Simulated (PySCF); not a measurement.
# What a change does: single-point calculation on Al

System: Al (Im-3m, 1 atom in the cell).
Method of run A: Kohn-Sham DFT of a periodic cell in Gaussian orbitals, PBE, DZVP-MOLOPT-SR/GTH-PBE, no spin polarisation (PySCF 2.14.0).

The structure derives from a Materials Project entry. Its volume is 0.94 times that of the source entry. Text and figures count atoms from 1; the logs count them from 0 in places.

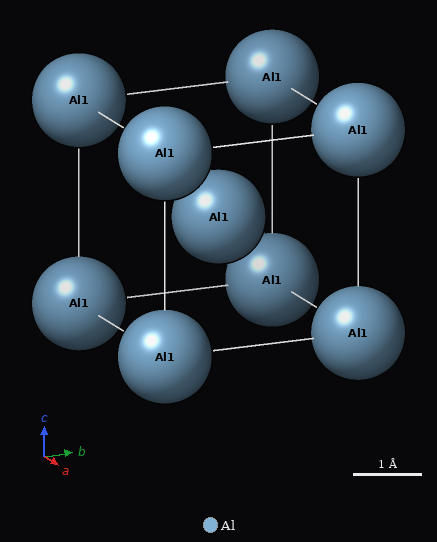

Figure 1. The structure (spheres-only view of the cell 2 times as large as that of the calculation, set on its symmetry axes, seen slightly off an axis; atoms are numbered from 1 in the order of the input).

### Input, run A
```python
import json
import numpy as np
from pyscf.pbc import gto, scf, dft, df

cell = gto.Cell()
cell.a = '''
 -1.5587357247    1.5587357247    1.5587357247
  1.5587357247   -1.5587357247    1.5587357247
  1.5587357247    1.5587357247   -1.5587357247'''
cell.atom = '''
Al   0.0000000000    0.0000000000    0.0000000000'''
cell.unit = 'A'
cell.basis = 'DZVP-MOLOPT-SR-GTH-q3'
cell.pseudo = 'GTH-PBE-q3'
cell.ke_cutoff = 50  # hartree
cell.exp_to_discard = 0.02
cell.precision = 1e-08
cell.space_group_symmetry = True
cell.symmorphic = False
cell.max_memory = 2940  # MB
cell.verbose = 4
cell.build()

res = {}
kpts = cell.make_kpts([12, 12, 12], space_group_symmetry=True, time_reversal_symmetry=True)
cell.space_group_symmetry = False  # the mesh holds the operations; no search on the supercells of the integral code
mf = dft.KRKS(cell, kpts, xc='pbe')
mf = mf.multigrid_numint()
mf = mf.smearing(sigma=0.00183747, method='fermi')  # hartree
mf.conv_tol = 1e-07
mf.max_cycle = 60

mf.kernel()
res.update(converged=bool(mf.converged), e_tot=mf.e_tot, nelec=cell.nelectron, nao=cell.nao, mesh=list(map(int, cell.mesh)), a=cell.lattice_vectors().tolist(), coords=cell.atom_coords().tolist(),
           mo_energy=[np.real(x).tolist() for x in mf.mo_energy], mo_occ=[np.real(x).tolist() for x in mf.mo_occ])
res.update(e_free=mf.e_free, e_zero=mf.e_zero)
res.update(kpts=kpts.kpts_scaled_ibz.tolist(), weights=kpts.weights_ibz.tolist())
res['parts'] = {k: float(np.real(v)) for k, v in mf.scf_summary.items() if np.isscalar(v)}
json.dump(res, open('results.json', 'w'))
if not mf.converged:
    raise SystemExit('SCF not converged')

print('levels (eV)')
for i, kp in enumerate(res['kpts'][:40]):
    print('k %7.4f %7.4f %7.4f  ' % tuple(kp), ' '.join('%.3f' % (x * 27.211386) for x in res['mo_energy'][i][:7]))

mf = mf.to_khf()  # unfold to the whole mesh
kpts = mf.kpts
# Mulliken populations
dm, s = np.asarray(mf.make_rdm1()), np.asarray(mf.get_ovlp())
sites = cell.aoslice_by_atom()[:, 2:]
tot = np.einsum('kij,kji->i', dm, s).real / len(kpts)
res['mulliken'] = [cell.atom_charge(i) - tot[a0:a1].sum() for i, (a0, a1) in enumerate(sites)]
print('Mulliken charges', np.round(res['mulliken'], 5))
res['done'] = True
json.dump(res, open('results.json', 'w'))
```

Launched with:
```bash
OMP_NUM_THREADS=2 python -u run.py > log
```

Hardware: 2 threads of Arm Neoverse V2, 24 GiB of memory available, shared host.

### Output, shortened to warnings, some set-up lines, iterations and results (run A)
```
k-points in IBZ                         weights
[...]
cycle= 1 E= -2.06590161259699  delta_E= 0.0407  |g|= 0.0583  |ddm|= 17.1
cycle= 2 E= -2.06591531534831  delta_E= -1.37e-05  |g|= 0.000954  |ddm|= 0.688
cycle= 3 E= -2.06591533608489  delta_E= -2.07e-08  |g|= 2.48e-05  |ddm|= 0.0109
    sigma = 0.00183747  Optimized mu = 0.32748177381  entropy = 0.0822519444764
nelec by numeric integration = 3.0000000000000213
    Total E(T) = -2.06591533593282  Free energy = -2.06606647141324  E0 = -2.06599090367303
Extra cycle  E= -2.06591533593282  delta_E= 1.52e-10  |g|= 4.28e-07  |ddm|= 0.000317
converged SCF energy = -2.06591533593282
levels (eV)
k  0.0000  0.0000  0.0000   -2.837 22.829 22.829 22.829 25.032 25.032 25.032
k  0.5000  0.5000  0.0000   4.233 4.920 17.675 17.911 20.055 22.188 31.414
k  0.5000  0.5000  0.5000   10.999 10.999 10.999 11.912 11.912 15.396 35.945
k  0.5833  0.4167 -0.0000   2.315 7.214 17.923 18.066 20.267 22.398 30.921
k  0.5833  0.5000  0.5000   9.141 9.686 11.182 12.878 14.346 16.390 34.171
k  0.5833  0.5833  0.4167   7.296 11.365 11.365 12.406 14.415 18.045 34.217
k  0.6667  0.3333  0.0000   0.479 10.184 18.530 18.653 20.906 22.997 29.987
k  0.6667  0.5000  0.4167   7.460 9.537 10.322 14.808 15.853 18.299 31.467
k  0.6667  0.5000  0.5000   7.365 8.094 11.731 13.853 17.678 18.813 30.571
k  0.6667  0.5833  0.4167   5.533 10.247 11.915 13.942 16.154 20.775 30.733
k  0.6667  0.6667  0.3333   3.741 12.468 12.468 13.937 15.841 23.368 30.596
k  0.6667  0.6667  0.6667   6.578 6.578 7.899 16.618 26.487 26.867 26.867
k  0.7500  0.2500  0.0000   -0.967 13.543 19.309 19.799 21.953 23.908 28.840
k  0.7500  0.4167  0.4167   7.758 7.758 9.036 18.132 18.132 19.382 28.128
k  0.7500  0.5000  0.4167   5.903 8.357 10.795 16.163 18.803 21.140 27.957
k  0.7500  0.5000  0.5000   5.989 6.749 12.651 14.990 21.421 21.546 26.792
k  0.7500  0.5833  0.3333   3.940 10.732 11.434 16.223 17.292 23.507 28.050
k  0.7500  0.5833  0.4167   4.136 8.959 12.837 15.230 19.458 23.688 26.963
k  0.7500  0.6667  0.3333   2.324 11.824 13.398 15.872 17.862 26.014 27.393
k  0.7500  0.6667  0.5833   4.708 7.176 9.731 16.809 24.862 26.660 28.636
k  0.7500  0.7500  0.2500   0.894 14.340 14.340 16.646 17.849 27.185 28.339
k  0.7500  0.7500  0.5000   2.723 9.538 10.484 17.196 25.020 25.230 29.870
k  0.7500  0.7500  0.7500   7.758 7.758 7.758 9.785 32.081 32.081 33.786
k  0.8333  0.1667  0.0000   -2.005 17.321 20.404 21.167 23.270 25.169 27.310
k  0.8333  0.4167  0.4167   6.381 7.057 9.368 19.492 21.660 21.851 24.785
k  0.8333  0.5000  0.3333   4.530 8.943 9.884 19.492 19.986 23.543 25.212
k  0.8333  0.5000  0.4167   4.714 7.220 11.919 17.473 22.083 23.851 24.931
k  0.8333  0.5000  0.5000   5.011 5.745 13.951 16.524 23.357 23.756 25.441
k  0.8333  0.5833  0.3333   2.728 9.915 12.327 17.947 20.419 24.440 26.603
k  0.8333  0.5833  0.4167   3.128 7.998 14.141 16.768 22.759 23.542 26.448
k  0.8333  0.5833  0.5833   4.817 5.533 12.370 17.175 22.998 26.374 29.607
[...]
```

The input of run B differs as follows (lines with − go, lines with + come):
```diff
- -1.5587357247    1.5587357247    1.5587357247
-  1.5587357247   -1.5587357247    1.5587357247
-  1.5587357247    1.5587357247   -1.5587357247'''
+ -1.5805390481    1.5805390481    1.5805390481
+  1.5805390481   -1.5805390481    1.5805390481
+  1.5805390481    1.5805390481   -1.5805390481'''
```

What does this change do to the results?

With the same functional and potentials, run B lies 27.8 meV per atom lower. The volume per atom goes from 15.15 to 15.79 Å³. The number of SCF iterations is the same.

### Output, shortened to warnings, some set-up lines, iterations and results (run B)
```
k-points in IBZ                         weights
[...]
cycle= 1 E= -2.06691702676333  delta_E= 0.0266  |g|= 0.0588  |ddm|= 16.7
cycle= 2 E= -2.06693376744443  delta_E= -1.67e-05  |g|= 0.00105  |ddm|= 0.773
cycle= 3 E= -2.06693375549417  delta_E= 1.2e-08  |g|= 2.97e-05  |ddm|= 0.0139
    sigma = 0.00183747  Optimized mu = 0.310543338184  entropy = 0.0830228472892
nelec by numeric integration = 3.0000000000000253
    Total E(T) = -2.06693375621513  Free energy = -2.06708630820634  E0 = -2.06701003221074
Extra cycle  E= -2.06693375621513  delta_E= -7.21e-10  |g|= 5.65e-07  |ddm|= 0.000443
converged SCF energy = -2.06693375621513
levels (eV)
k  0.0000  0.0000  0.0000   -2.984 22.132 22.132 22.132 23.945 23.945 23.945
k  0.5000  0.5000 -0.0000   3.940 4.521 17.123 17.160 19.286 21.432 30.482
k  0.5000  0.5000  0.5000   10.469 10.469 10.469 11.566 11.566 14.438 34.860
k  0.5833  0.4167 -0.0000   2.032 6.797 17.276 17.402 19.492 21.645 29.968
k  0.5833  0.5000  0.5000   8.725 9.205 10.648 12.436 13.880 15.466 33.132
k  0.5833  0.5833  0.4167   6.897 10.827 10.827 12.054 13.747 17.255 33.212
k  0.6667  0.3333 -0.0000   0.240 9.699 17.738 18.113 20.112 22.252 29.020
k  0.6667  0.5000  0.4167   7.064 9.111 9.771 14.338 15.211 17.476 30.488
k  0.6667  0.5000  0.5000   6.996 7.631 11.186 13.325 17.140 17.924 29.634
k  0.6667  0.5833  0.4167   5.173 9.769 11.366 13.458 15.455 19.995 29.798
k  0.6667  0.6667  0.3333   3.422 11.908 11.908 13.569 15.048 22.558 29.723
k  0.6667  0.6667  0.6667   6.230 6.230 7.357 15.936 25.466 26.062 26.062
k  0.7500  0.2500  0.0000   -1.167 12.978 18.513 19.226 21.120 23.170 27.913
k  0.7500  0.4167  0.4167   7.380 7.380 8.475 17.585 17.585 18.412 27.241
k  0.7500  0.5000  0.4167   5.541 7.921 10.266 15.573 18.105 20.352 27.085
k  0.7500  0.5000  0.5000   5.654 6.310 12.088 14.394 20.649 20.795 25.953
k  0.7500  0.5833  0.3333   3.617 10.276 10.867 15.737 16.490 22.694 27.188
k  0.7500  0.5833  0.4167   3.810 8.506 12.270 14.640 18.726 22.878 26.124
k  0.7500  0.6667  0.3333   2.040 11.308 12.818 15.335 17.106 25.143 26.560
k  0.7500  0.6667  0.5833   4.374 6.770 9.222 16.122 24.029 25.744 27.757
k  0.7500  0.7500  0.2500   0.645 13.740 13.740 16.246 16.978 26.402 27.410
k  0.7500  0.7500  0.5000   2.429 9.118 9.923 16.501 24.255 24.296 28.946
k  0.7500  0.7500  0.7500   7.382 7.382 7.382 9.093 31.100 31.100 32.597
k  0.8333  0.1667  0.0000   -2.177 16.659 19.606 20.543 22.372 24.419 26.406
k  0.8333  0.4167  0.4167   6.037 6.634 8.856 18.797 20.791 21.212 24.009
k  0.8333  0.5000  0.3333   4.196 8.536 9.334 18.915 19.124 22.773 24.415
k  0.8333  0.5000  0.4167   4.379 6.801 11.371 16.804 21.264 23.112 24.125
k  0.8333  0.5000  0.5000   4.700 5.327 13.363 15.860 22.598 22.838 24.707
k  0.8333  0.5833  0.3333   2.434 9.447 11.767 17.286 19.654 23.668 25.738
k  0.8333  0.5833  0.4167   2.825 7.564 13.549 16.103 21.926 22.781 25.623
k  0.8333  0.5833  0.5833   4.511 5.121 11.818 16.480 22.223 25.449 28.734
[...]
```

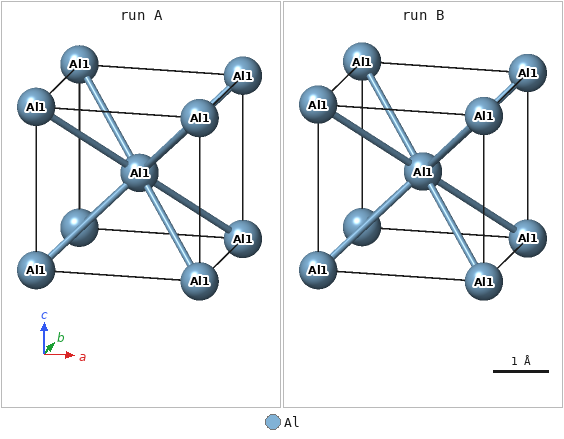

Figure 2. The two input geometries at one scale (ball-and-stick view of the cell 2 times as large as that of the calculation, set on its symmetry axes, seen slightly off an axis). The atoms keep their places relative to the cell (all moves are under 0.005 Å). The volume changes by +4.3 %, with a = b = c 3.117 → 3.161 Å (+1.4 %). Among the contacts that change: Al1–Al1 2.700 → 2.738 Å.

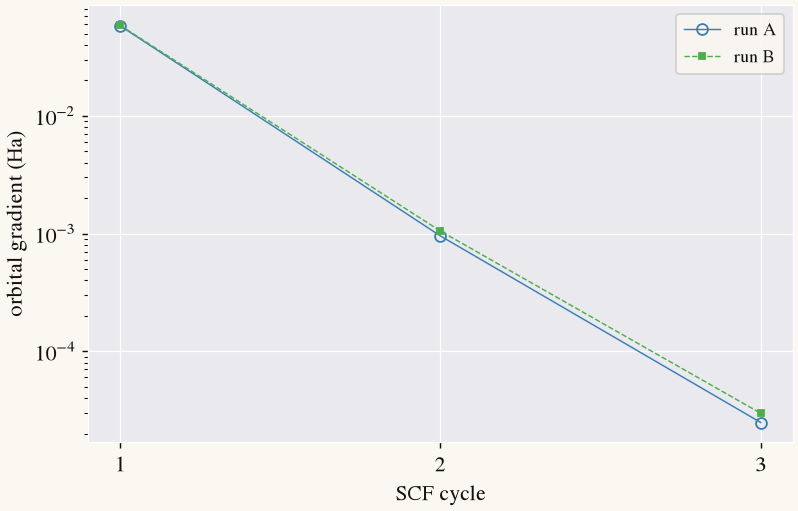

Figure 3. Convergence of the two runs: orbital gradient against the SCF cycle. Run A takes 3 cycles in all, and run B takes 3.

### The two runs side by side

```csv
quantity,run A,run B
outcome,converged,converged
free energy per atom (eV),−56.2205,−56.2483
"energy per atom, smearing taken to zero (eV)",−56.2185,−56.2462
gap on the mesh (eV),0.00,0.00
volume per atom (Å³),15.15,15.79
SCF iterations,3,3
irreducible k-points,72,72
basis functions,13,13
wall time (shared host),81 s,79 s
```
